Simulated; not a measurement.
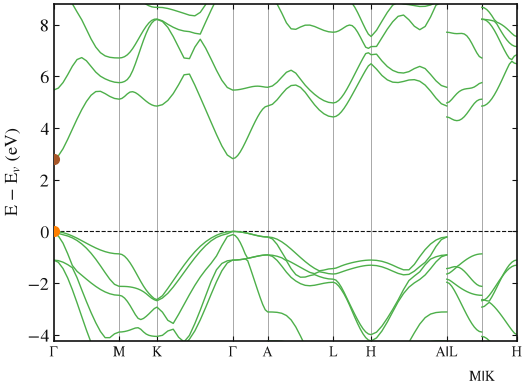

Band structure of AlGaN2, space group P3m1, 4 atoms in the cell (a = 3.145 Å, c = 5.097 Å (hexagonal axes)). Computed with an electronic-structure code: PBEsol, built-in PAW, no spin polarisation, no spin-orbit coupling, 10×10×5 k mesh, 420 eV cutoff, Fermi-Dirac smearing of 0.05 eV. Energies are counted from the top of the valence band.

A semiconductor. The gap along this path is 2.82 eV and direct: both edges lie at Γ. Two bands meet at the valence-band top at Γ: it is doubly degenerate (spin aside). The next level lies only 0.12 eV lower. The top valence band spans 2.6 eV and the lowest conduction band 3.8 eV. The direct gaps are 5.07 eV at A, 5.98 eV at M and 7.48 eV at K.

The PAW data sets were made with another functional. LDA, GGA and most meta-GGA functionals understate gaps. The cell comes from a database of computed structures, and whether it is the stable form of this composition wasn't checked.

A run of the PBEsol band structure behind this (4 atoms in its input) took 6.6 s on one thread of Intel Xeon at 2.3 GHz, with a peak memory of 0.39 GiB. The host was shared, and the program was a development build.
